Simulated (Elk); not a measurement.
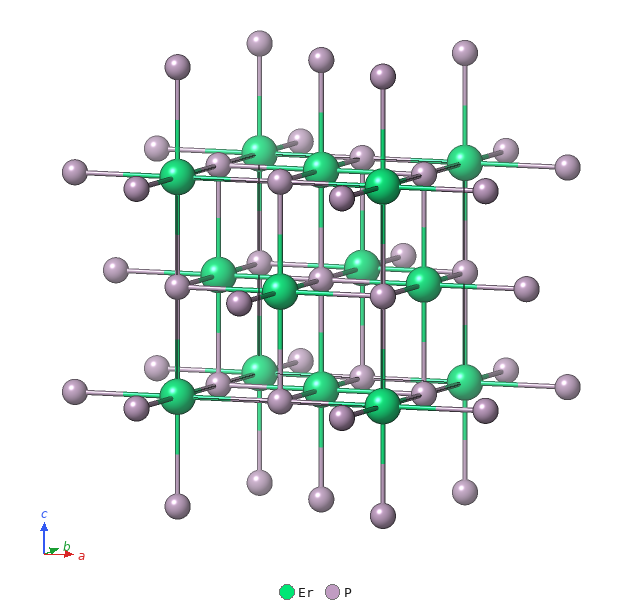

Ball-and-stick model, viewed slightly off an axis. The frame is the conventional unit cell; atoms at its boundary are shown with their periodic copies. Some neighbours outside the box are added.

Cell constants: a = 5.602 Å, b = 5.602 Å, c = 5.602 Å, α = 90.00°, β = 90.00°, γ = 90.00°.

Treated as bonds: Er–P up to 3.53 Å (cut-off distances).

The composition is ErP.

### State the lattice type.

Face-centred cubic.

### State the space group and its number.

Fm-3m (No. 225), with Er on 4a and P on 4b.

### To which structure type does it belong?

Rock salt (NaCl type).

### What are the neighbours of Er?

Each Er has six P in an octahedral arrangement at about 2.8 Å.

### To which atoms is each P bonded?

Six Er in an octahedral arrangement at about 2.8 Å.

### Is the bonded network molecular, chain-like, layered or three-dimensional?

The bonds build a three-dimensional framework.

Source of the structure: a structure listed in the Materials Project. Earlier steps of the study may have refined or changed the cell and positions. It went into a calculation with Elk.

The Elk run behind this (2 atoms in its input) needed 15 min of wall time on one thread (processor not recorded).
